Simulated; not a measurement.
# SnP: elastic constants

This session takes SnP and sets out to find the equilibrium cell, relax to small forces and stress and get the elastic tensor.

Computed with an electronic-structure code (DFT PBEsol, scalar-relativistic, plane waves, PAW, unless a step's input says otherwise).

## 1. The structure to begin with

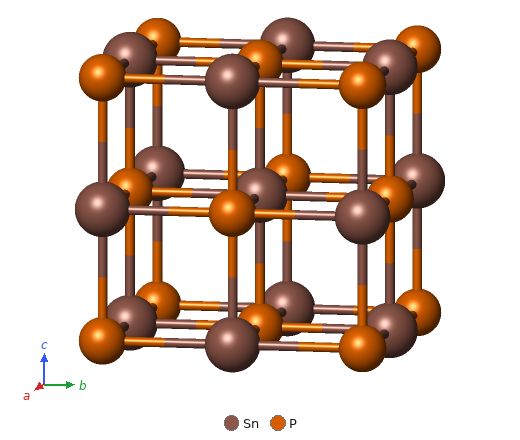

Start, viewed slightly off an axis; tin brown, phosphorus orange. Atoms on the faces are drawn again on the opposite ones. The cell drawn here is the conventional one.

As a file:

```
CELL_PARAMETERS angstrom
0.00000 2.77934 2.77934
2.77934 0.00000 2.77934
2.77934 2.77934 0.00000
ATOMIC_POSITIONS crystal
Sn 0.50000 0.50000 0.50000
P 0.00000 0.00000 0.00000
```

Source of the structure: the Materials Project (structure only).

## 2. A first look at the start

The input, input.yaml:

```yaml
crystal:
  lattice:
    - [0.0, 2.7793363473, 2.7793363473]
    - [2.7793363473, 0.0, 2.7793363473]
    - [2.7793363473, 2.7793363473, 0.0]
  atoms:
    - { symbol: Sn, position: [0.5, 0.5, 0.5] }
    - { symbol: P, position: [0.0, 0.0, 0.0] }
basis:
  ecutwfc: 420
kpoints:
  mp_grid: { grid: [6, 6, 6] }
hamiltonian:
  xc: pbesol
scf:
  occupations: { method: gaussian, width: 0.1 }
output:
  forces: true
  stress: true
  eigenvalues: true
```

Started as:

```console
dft run input.yaml --threads 1 --pin off --max-ram 2560MiB --backend cpu --events-out ev --progress --plain --runs-dir out
```

The log of the run, shortened:

```text
[...]
SCF converged after 6 iterations
Free energy (F): -6689.912410 eV
[...]
E sigma→0 (E₀):  -6689.911070 eV
Entropy (-TS):   -0.002681 eV (-1.340 meV/atom)
Fermi energy:    9.843986 eV
[...]
--- Forces (eV/Å), atoms counted from 1 ---
  atom   1  Sn     0.00000000     0.00000000    -0.00000000
  atom   2  P     -0.00000000     0.00000000     0.00000000
[...]
--- Stress (GPa, compression-positive) ---
       -2.222241       0.000000      -0.000000
        0.000000      -2.222241       0.000000
       -0.000000      -0.000000      -2.222241
  P = ⅓ Tr σ = -2.2222 GPa (-22.222 kbar)
--- Band table (eV; the first three rows and the last of 16) ---
  k-point 0: bands = ["-11.2979", "-11.2979", "-11.2887", "-11.2887", "-11.2887", "-3.0198", "8.3589", "8.8743", "8.8743", "8.8743", "15.8648", "15.8648", "15.8648", "16.1265"]
[...]
```

It took 1.4 s on 1 thread of an Arm CPU, shared host; peak memory 0.27 GiB.

From the probe: pressure -2.2 GPa, largest force 0.00 eV/Å, gap on this mesh none (metal). The gap decides the next run's mesh: 14×14×14 points.

## 3. Full relaxation

input.yaml, as its differences from that of step 2:

```diff
@@ -11,3 +11,3 @@
 kpoints:
-  mp_grid: { grid: [6, 6, 6] }
+  mp_grid: { grid: [14, 14, 14] }
 hamiltonian:
@@ -20 +20,10 @@
   eigenvalues: true
+  write_density: true
+  write_potential: true
+  elf: true
+  volumetric_format: npy
+relax:
+  adjacent_minimum: "off"
+  f_tol: 0.005
+  max_steps: 80
+  cell: { stress_tol: 0.05 }
```

Started as:

```console
dft run input.yaml --threads 1 --pin off --max-ram 2560MiB --backend cpu --events-out ev --progress --plain --runs-dir out
```

The log of the run:

```text
Warning: RAYON_NUM_THREADS=1 ignored (pool sized by the plan → 1); use --threads N
Engine: dft, aarch64-unknown-linux-gnu
Pseudopotentials: kind: paw
Pseudopotential: Sn, paw, valence charge 14, recommended cutoff 420 eV (normal), Sn.paw
Pseudopotential: P, paw, valence charge 5, recommended cutoff 420 eV (normal), P.paw
Functional definition: PBEsol
  exchange = pbesol_x
  correlation = pbesol_c
Crystal: 2 atoms, lattice volume = 42.939 Å³
Basis set: ecut = 420 eV, 869 PW (Γ), exchange–correlation on 54×54×54 points (8 copies of the dense FFT grid, shifted against one another)
Bands: 14, of which v1, the nominal top of the filled ones, is band 10 counted from 1 (9 counted from 0)
Symmetry: 48 space group operations
Space group: Fm-3m (ITA 225), of the structure as read, at distance tolerance 3.5e-5 Å
k-points: 104 of 2744
Non-local potential: Sn, projectors of the file, l = 0: 2, l = 1: 2, l = 2: 2, l = 3: 2
Non-local potential: P, projectors of the file, l = 0: 2, l = 1: 2, l = 2: 2
PAW form: soft (Blöchl's): semilocal exchange-correlation on the pseudo side does not see the compensation charge
PAW frozen core: Sn, regenerated for the run's functional, and the local potential with it (the file was generated under x = pbe(κ = 0.804, μ = 0.2195149727645171), c = pbe(β = 0.06672455060314922))
PAW frozen core: P, regenerated for the run's functional, and the local potential with it (the file was generated under x = pbe(κ = 0.804, μ = 0.2195149727645171), c = pbe(β = 0.06672455060314922))
PAW one-centre angular grid: Sn, 590 points (default); XC on 64 Gauss nodes
PAW one-centre angular grid: P, 110 points (default); XC on 64 Gauss nodes
Initial density: superposition of atomic densities (neutral atoms: chi_scale 0, normalization atom), corrected by the library's trained network
Initial wavefunctions: pseudopotential atomic-orbital guess
Functional: x = pbesol(κ = 0.804, μ = 0.12345679012345678), c = pbesol(β = 0.046)
SCF iter   1: F=—  HF=-6689.957507 eV  |F-HF|=—  |Δ(HF+E_count)|=         —  Δρ=4.71e-3  dr2=1.62e-2  ethr=1.77e-3  ⟨swp⟩=5.9  Hψ=8849  notcnv=0
preconditioner: auto → none  [insulator: Δε(μ)=0.183 eV  Ē_g=18.338 eV  σ=0.100 eV  W_gap=0.75  n_scr=14 (ndim 8)  ℏωp=24.7 eV  f_vac=0.000  D(μ)=0.38/eV (n_scr^D=0)  ε∞_Penn≈2.8]
SCF iter   2: F=—  HF=-6689.952050 eV  |F-HF|=—  |Δ(HF+E_count)|=   5.46e-3  Δρ=2.24e-3  dr2=3.53e-3  ethr=8.51e-5  ⟨swp⟩=1.8  Hψ=2473  notcnv=0  defer=5
SCF iter   3: F=—  HF=-6689.951024 eV  |F-HF|=—  |Δ(HF+E_count)|=   1.03e-3  Δρ=4.66e-4  dr2=6.16e-5  ethr=1.86e-5  ⟨swp⟩=2.4  Hψ=2165  notcnv=0  defer=6
SCF iter   4: F=—  HF=-6689.951004 eV  |F-HF|=—  |Δ(HF+E_count)|=   2.05e-5  Δρ=1.84e-4  dr2=1.20e-5  ethr=3.24e-7  ⟨swp⟩=2.1  Hψ=2426  notcnv=0  defer=6
SCF iter   5: F=—  HF=-6689.950997 eV  |F-HF|=—  |Δ(HF+E_count)|=   7.33e-6  Δρ=6.89e-5  dr2=1.50e-6  ethr=6.31e-8  ⟨swp⟩=2.0  Hψ=2230  notcnv=0  defer=6
SCF iter   6: F=-6689.950996 eV  HF=-6689.950996 eV  |F-HF|=5.78e-8  |Δ(HF+E_count)|=   9.91e-7  Δρ=1.26e-5  dr2=4.82e-8  ethr=5.26e-10  ⟨swp⟩=11.7  Hψ=11944  notcnv=0
SCF 1 converged in 6 iterations: F = -6689.950996 eV  dr2 = 4.82e-8
relax step   1: F+E_penalty+E_count = -6689.95099563 eV  Δ(F+E_penalty+E_count) = +0.000e0 eV  max|allowed force component| = 4.066e-29 eV/Å  Δτ_max = 0.0000 Å  P = -1.973 GPa  Ω = 42.939 Å³  (6 SCF iters, dr2 threshold 1.00e-7 eV, accepted)
Crystal: 2 atoms, lattice volume = 40.981 Å³
Basis set: ecut = 420 eV, 821 PW (Γ), exchange–correlation on 54×54×54 points (8 copies of the dense FFT grid, shifted against one another)
Initial density: handed on by an earlier stage of this run
Initial wavefunctions: those handed on with the density
iter 1 solved again at ethr=1.05e-5 eV; its pass at ethr=3.10e-3 eV (dr2=2.00e-3 eV) is discarded
SCF iter   1: F=—  HF=-6689.953237 eV  |F-HF|=—  |Δ(HF+E_count)|=         —  Δρ=1.80e-3  dr2=2.00e-3  ethr=1.05e-5  ⟨swp⟩=2.0  Hψ=10862  notcnv=0
preconditioner: auto → none  [insulator: Δε(μ)=0.101 eV  Ē_g=18.539 eV  σ=0.100 eV  W_gap=0.52  n_scr=14 (ndim 8)  ℏωp=25.3 eV  f_vac=0.000  D(μ)=0.40/eV (n_scr^D=0)  ε∞_Penn≈2.9]
SCF iter   2: F=—  HF=-6689.952767 eV  |F-HF|=—  |Δ(HF+E_count)|=   4.70e-4  Δρ=7.13e-4  dr2=1.81e-4  ethr=1.05e-5  ⟨swp⟩=2.0  Hψ=1864  notcnv=0
SCF iter   3: F=—  HF=-6689.952758 eV  |F-HF|=—  |Δ(HF+E_count)|=   8.70e-6  Δρ=3.18e-4  dr2=3.34e-5  ethr=9.53e-7  ⟨swp⟩=2.5  Hψ=2067  notcnv=0
SCF iter   4: F=-6689.952763 eV  HF=-6689.952763 eV  |F-HF|=2.25e-8  |Δ(HF+E_count)|=   4.48e-6  Δρ=1.98e-5  dr2=1.15e-7  ethr=1.05e-9  ⟨swp⟩=11.9  Hψ=12379  notcnv=0
SCF 2 converged in 4 iterations: F = -6689.952763 eV  dr2 = 1.15e-7
relax step   2: F+E_penalty+E_count = -6689.95276258 eV  Δ(F+E_penalty+E_count) = -1.767e-3 eV  max|allowed force component| = 1.887e-29 eV/Å  Δτ_max = 0.0000 Å  P = +1.947 GPa  Ω = 40.981 Å³  energy of the carried Pulay correction = +5.655e-4 eV  (4 SCF iters, dr2 threshold 2.00e-7 eV, accepted)
Crystal: 2 atoms, lattice volume = 41.931 Å³
iter 1 solved again at ethr=2.77e-6 eV; its pass at ethr=3.10e-3 eV (dr2=5.25e-4 eV) is discarded
SCF iter   1: F=—  HF=-6689.958016 eV  |F-HF|=—  |Δ(HF+E_count)|=         —  Δρ=9.00e-4  dr2=5.28e-4  ethr=2.77e-6  ⟨swp⟩=2.0  Hψ=10664  notcnv=0
preconditioner: auto → none  [insulator: Δε(μ)=0.157 eV  Ē_g=18.451 eV  σ=0.100 eV  W_gap=0.71  n_scr=14 (ndim 8)  ℏωp=25.0 eV  f_vac=0.000  D(μ)=0.38/eV (n_scr^D=0)  ε∞_Penn≈2.8]
SCF iter   2: F=—  HF=-6689.957908 eV  |F-HF|=—  |Δ(HF+E_count)|=   1.08e-4  Δρ=4.27e-4  dr2=1.12e-4  ethr=2.77e-6  ⟨swp⟩=1.1  Hψ=1471  notcnv=0
SCF iter   3: F=—  HF=-6689.957890 eV  |F-HF|=—  |Δ(HF+E_count)|=   1.84e-5  Δρ=5.41e-5  dr2=1.27e-6  ethr=5.89e-7  ⟨swp⟩=2.0  Hψ=1902  notcnv=0
SCF iter   4: F=—  HF=-6689.957890 eV  |F-HF|=—  |Δ(HF+E_count)|=   6.66e-8  Δρ=2.69e-5  dr2=5.35e-7  ethr=6.70e-9  ⟨swp⟩=2.9  Hψ=2707  notcnv=0
iter 5 did not close the SCF: its close was put off for the readings that it lacked (scf_convergence_deferred on its scf_iter line)
SCF iter   5: F=-6689.957890 eV  HF=-6689.957890 eV  |F-HF|=7.24e-8  |Δ(HF+E_count)|=   1.81e-7  Δρ=1.05e-5  dr2=8.32e-8  ethr=2.82e-9  ⟨swp⟩=2.1  Hψ=2433  notcnv=0
SCF iter   6: F=-6689.957890 eV  HF=-6689.957890 eV  |F-HF|=2.70e-9  |Δ(HF+E_count)|=   2.93e-8  Δρ=2.05e-6  dr2=3.15e-9  ethr=4.38e-10  ⟨swp⟩=8.9  Hψ=10642  notcnv=0
SCF 3 converged in 6 iterations: F = -6689.957890 eV  dr2 = 3.15e-9
relax step   3: F+E_penalty+E_count = -6689.95788966 eV  Δ(F+E_penalty+E_count) = -5.127e-3 eV  max|allowed force component| = 7.889e-29 eV/Å  Δτ_max = 0.0000 Å  P = -0.081 GPa  Ω = 41.931 Å³  energy of the carried Pulay correction = +2.880e-4 eV  (6 SCF iters, dr2 threshold 2.00e-7 eV, accepted)
Crystal: 2 atoms, lattice volume = 41.892 Å³
iter 1 solved again at ethr=3.27e-9 eV; its pass at ethr=3.10e-3 eV (dr2=6.21e-7 eV) is discarded
SCF iter   1: F=—  HF=-6689.957911 eV  |F-HF|=—  |Δ(HF+E_count)|=         —  Δρ=3.50e-5  dr2=7.57e-7  ethr=3.27e-9  ⟨swp⟩=3.1  Hψ=10231  notcnv=0
preconditioner: auto → none  [insulator: Δε(μ)=0.159 eV  Ē_g=18.448 eV  σ=0.100 eV  W_gap=0.71  n_scr=14 (ndim 8)  ℏωp=25.0 eV  f_vac=0.000  D(μ)=0.38/eV (n_scr^D=0)  ε∞_Penn≈2.8]
SCF iter   2: F=—  HF=-6689.957911 eV  |F-HF|=—  |Δ(HF+E_count)|=   3.27e-9  Δρ=1.64e-5  dr2=1.51e-7  ethr=3.27e-9  ⟨swp⟩=1.0  Hψ=1468  notcnv=0
iter 3 did not close the SCF: its close was put off for the readings that it lacked (scf_convergence_deferred on its scf_iter line)
SCF iter   3: F=-6689.957911 eV  HF=-6689.957911 eV  |F-HF|=1.51e-10  |Δ(HF+E_count)|=   2.51e-8  Δρ=1.23e-6  dr2=3.97e-10  ethr=7.95e-10  ⟨swp⟩=2.0  Hψ=1727  notcnv=0
iter 4 did not close the SCF: its close was put off for the readings that it lacked (scf_convergence_deferred on its scf_iter line)
SCF iter   4: F=-6689.957911 eV  HF=-6689.957911 eV  |F-HF|=2.73e-12  |Δ(HF+E_count)|=  1.94e-10  Δρ=1.40e-7  dr2=6.54e-12  ethr=2.09e-12  ⟨swp⟩=2.8  Hψ=2413  notcnv=0
iter 5 did not close the SCF: its close was put off for the readings that it lacked (scf_convergence_deferred on its scf_iter line)
SCF iter   5: F=-6689.957911 eV  HF=-6689.957911 eV  |F-HF|=1.82e-12  |Δ(HF+E_count)|=  9.09e-13  Δρ=3.85e-8  dr2=3.06e-13  ethr=1.00e-12  ⟨swp⟩=1.0  Hψ=1456  notcnv=0
iter 6 did not close the SCF: its close was put off for the readings that it lacked (scf_convergence_deferred on its scf_iter line)
SCF iter   6: F=-6689.957911 eV  HF=-6689.957911 eV  |F-HF|=1.82e-12  |Δ(HF+E_count)|=  1.82e-12  Δρ=8.85e-9  dr2=8.60e-15  ethr=1.00e-12  ⟨swp⟩=1.0  Hψ=1456  notcnv=0
SCF iter   7: F=-6689.957911 eV  HF=-6689.957911 eV  |F-HF|=4.55e-12  |Δ(HF+E_count)|=  9.09e-13  Δρ=7.58e-10  dr2=1.18e-16  ethr=1.00e-12  ⟨swp⟩=4.8  Hψ=6338  notcnv=0
SCF 4 converged in 7 iterations: F = -6689.957911 eV  dr2 = 1.18e-16
relax step   4: F+E_penalty+E_count = -6689.95791123 eV  Δ(F+E_penalty+E_count) = -2.157e-5 eV  max|allowed force component| = 1.952e-29 eV/Å  Δτ_max = 0.0000 Å  P = -0.003 GPa  Ω = 41.892 Å³  energy of the carried Pulay correction = +2.993e-4 eV  (7 SCF iters, accepted)
Initial wavefunctions: pseudopotential atomic-orbital guess (no wavefunctions were taken with the density)
iter 1 solved again at ethr=4.12e-7 eV; its pass at ethr=3.10e-3 eV (dr2=7.83e-5 eV) is discarded
SCF iter   1: F=—  HF=-6689.957622 eV  |F-HF|=—  |Δ(HF+E_count)|=         —  Δρ=2.47e-5  dr2=3.37e-8  ethr=4.12e-7  ⟨swp⟩=3.1  Hψ=12666  notcnv=0
eigensolver tolerance schedule: the retry pair's looser diagonalisation over-reported the residual by 2323.41 of it (diagonalisation noise at 0.45 of the residual, at the tolerance the schedule requests for it); recorded, not acted on — ethr = c·dr2/N_el stays at c = 1.0e-1
preconditioner: auto → none  [insulator: Δε(μ)=0.158 eV  Ē_g=18.449 eV  σ=0.100 eV  W_gap=0.71  n_scr=14 (ndim 8)  ℏωp=25.0 eV  f_vac=0.000  D(μ)=0.38/eV (n_scr^D=0)  ε∞_Penn≈2.8]
SCF iter   2: F=—  HF=-6689.957622 eV  |F-HF|=—  |Δ(HF+E_count)|=   9.47e-8  Δρ=1.23e-5  dr2=8.31e-9  ethr=1.77e-10  ⟨swp⟩=3.1  Hψ=2748  notcnv=0
SCF iter   3: F=—  HF=-6689.957622 eV  |F-HF|=—  |Δ(HF+E_count)|=   2.07e-8  Δρ=1.35e-6  dr2=3.25e-10  ethr=4.38e-11  ⟨swp⟩=2.0  Hψ=2598  notcnv=0
SCF iter   4: F=—  HF=-6689.957622 eV  |F-HF|=—  |Δ(HF+E_count)|=  1.18e-11  Δρ=6.63e-7  dr2=9.83e-11  ethr=1.71e-12  ⟨swp⟩=2.0  Hψ=2477  notcnv=0
iter 5 did not close the SCF: its close was put off for the readings that it lacked (scf_convergence_deferred on its scf_iter line)
SCF iter   5: F=-6689.957622 eV  HF=-6689.957622 eV  |F-HF|=5.46e-12  |Δ(HF+E_count)|=  6.46e-11  Δρ=1.55e-7  dr2=3.51e-12  ethr=1.00e-12  ⟨swp⟩=2.0  Hψ=2172  notcnv=0
SCF iter   6: F=-6689.957622 eV  HF=-6689.957622 eV  |F-HF|=0.00e0  |Δ(HF+E_count)|=  2.73e-12  Δρ=3.43e-8  dr2=1.62e-13  ethr=1.00e-12  ⟨swp⟩=5.7  Hψ=6838  notcnv=0
SCF 5 converged in 6 iterations: F = -6689.957622 eV  dr2 = 1.62e-13
relax step   5: F+E_penalty+E_count = -6689.95762197 eV  Δ(F+E_penalty+E_count) = +2.893e-4 eV  max|allowed force component| = 2.981e-29 eV/Å  Δτ_max = 0.0000 Å  P = -0.006 GPa  Ω = 41.892 Å³  stress off target by 5.85e-3 GPa  SCF on the basis re-selected at this cell (its energy is not comparable with the rows above)  (6 SCF iters)
basis re-selected at this cell: Δ(F+E_penalty+E_count) = +2.893e-4 eV, ΔP = -0.003 GPa vs the last step (what re-selecting the basis moved, of the pressure what is left beyond the Pulay correction that the steps carried, after the strain that the cell walked since its last selection, with what the two solves' SCF thresholds leave and, on support functions, any second-order correction that the steps lacked; it is no measure of the basis error at this ecutwfc). This SCF's stress stands 5.85e-3 GPa from its target on what of the cell is left free (relax.cell.stress_tol is 5.00e-2 GPa) and its largest allowed force component is 2.98e-29 eV/Å (relax.f_tol is 5.00e-3 eV/Å): within both
SCF converged after 6 iterations
Free energy (F): -6689.957622 eV
Harris-Foulkes:  -6689.957622 eV  (|F-HF|=0.00e0)
Internal energy: -6689.955721 eV  (E = F + TS)
E sigma→0 (E₀):  -6689.956671 eV
Entropy (-TS):   -0.001901 eV (-0.951 meV/atom)
Fermi energy:    10.564601 eV
--- Per-component energies (eV) ---
  E_band       = -63.896439
  E_kinetic    = 257.332608
  E_local      = -933.409368  (includes V_loc(G=0)·N_el)
  E_nonlocal   = 3.880972
  E_hartree    = 564.863291
  E_xc         = -440.478766
  E_vxc        = -157.999368  (∫ρ·V_xc dr)
  E_paw        = -4619.976935  (= ΣΔE_a)
  E_vpaw       = -363.427857  (= ΣTr[D̂ρ^β])
  E_aug_tail   = 0.000002  (compensation charges beyond the density's cutoff)
  E_ewald      = -1522.498460
  E_core_change = 0.330936  (= ΣΔE_core)
  E_smearing   = -0.001901  (= −TS)
  E_closure    = 0.000000  (closes the sum)
  Σ components = -6689.957622   (vs F -6689.957622, Δ=0.00e0)
--- Forces (eV/Å), atoms counted from 1 ---
  atom   1  Sn     0.00000000     0.00000000    -0.00000000
  atom   2  P     -0.00000000    -0.00000000    -0.00000000
  max |Σ_I F_I| component: 5.82e-29 eV/Å
--- Stress (GPa, compression-positive) ---
       -0.005852      -0.000000      -0.000000
       -0.000000      -0.005852      -0.000000
       -0.000000      -0.000000      -0.005852
  P = ⅓ Tr σ = -0.0059 GPa (-0.059 kbar)
--- Band table (eV; the first three rows and the last of 104) ---
  k-point 0: bands = ["-10.9485", "-10.9485", "-10.9381", "-10.9381", "-10.9381", "-2.8438", "8.9401", "9.2240", "9.2240", "9.2240", "16.2218", "16.2218", "16.2218", "16.6323"]
  k-point 1: bands = ["-10.9491", "-10.9491", "-10.9378", "-10.9366", "-10.9366", "-2.7750", "7.9064", "9.2290", "9.2290", "10.1259", "15.6847", "15.9007", "15.9007", "16.5189"]
  k-point 2: bands = ["-10.9513", "-10.9513", "-10.9371", "-10.9321", "-10.9321", "-2.5698", "6.6772", "9.2488", "9.2488", "10.9377", "14.9620", "14.9620", "14.9898", "16.8583"]
  k-point 103: bands = ["-10.9947", "-10.9429", "-10.9319", "-10.9161", "-10.8878", "0.6795", "3.4168", "5.0342", "5.5915", "10.9413", "13.5016", "15.4659", "16.8588", "19.5633"]
--- Relaxed structure (4 steps of the walk, 4 accepted, 1 SCFs on fresh bases) ---
  F+E_penalty+E_count = -6689.95762197 eV   max|allowed force component| = 2.981e-29 eV/Å   (the final SCF, on the basis selected at the relaxed cell)
  cell:  # Å, volume = 41.8915 Å³
    - [0.0, 2.7565468357290297, 2.7565468357290297]
    - [2.7565468357290297, -4.585834829606028e-34, 2.7565468357290297]
    - [2.7565468357290297, 2.7565468357290297, 1.7833802115134567e-33]
  atoms:
    - { symbol: Sn, position: [0.5, 0.5, 0.5] }
    - { symbol: P, position: [2.887274910073198e-36, -2.7068202281716715e-36, -2.887274910023305e-36] }
```

It took 21 s on 1 thread of an Arm CPU, shared host; peak memory 0.36 GiB.

Step by step:

| step | E - E(step 1) (eV/cell) | largest force component (eV/Å) | pressure (GPa) | volume (Å³) |
| --- | --- | --- | --- | --- |
| 1 | 0.0000 | 0.0000 | -1.97 | 42.94 |
| 2 | -0.0018 | 0.0000 | 1.95 | 40.98 |
| 3 | -0.0069 | 0.0000 | -0.08 | 41.93 |
| 4 | -0.0069 | 0.0000 | 0.00 | 41.89 |
| 5 | -0.0066 | 0.0000 | -0.01 | 41.89 |

Step 1 is the start. Step 5 repeats the geometry before it on a plane-wave basis chosen anew for that cell, so its energy need not be comparable with the rows above.

Lengths and angles in the start's conventional setting:

|  | before | after | change |
| --- | --- | --- | --- |
| a (Å) | 5.559 | 5.513 | -0.8 % |
| b (Å) | 5.559 | 5.513 | -0.8 % |
| c (Å) | 5.559 | 5.513 | -0.8 % |
| volume (Å³/atom) | 21.47 | 20.95 | -2.4 % |
| shortest distance (Å) | 2.779 | 2.757 | -0.8 % |
| space group (0.01 Å) | Fm-3m | Fm-3m | same |

The run keeps the 48 symmetry operations of the start, so it could not have lowered the symmetry.

The maps below are laid out on this run's own conventional cell (a, b, c = 5.513, 5.513, 5.513 Å).

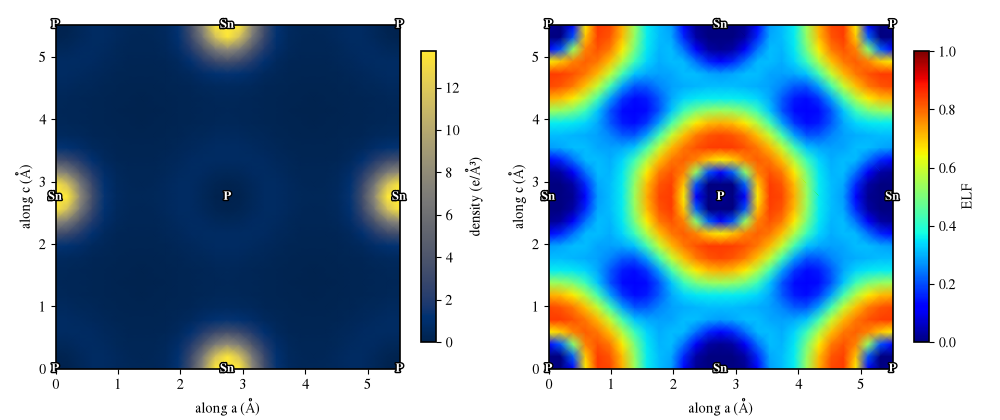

Density (left) and ELF (right) in a lattice plane of the grid's cell (edges 5.51 and 5.51 Å, at 0.000 of the third edge), which holds Sn and P. Only atoms in the plane are labelled; the density scale stops at 13.70 e/Å³. Both are smooth fields of the valence electrons: close to the nuclei they are not physical.

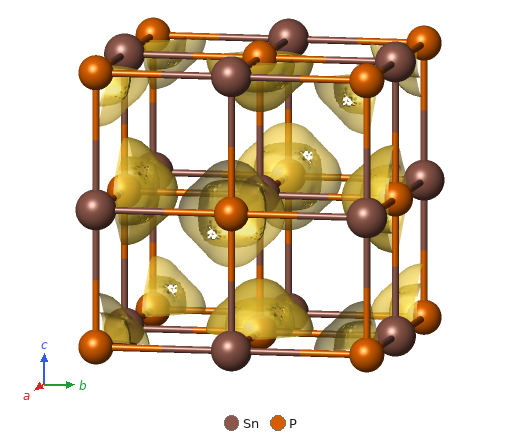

Surface of ELF = 0.79, drawn in one cell.

The highest ELF values outside the cores: 0.85 in the shell around P, 0.8 Å from P.

(Continued in part 2 of 3.)
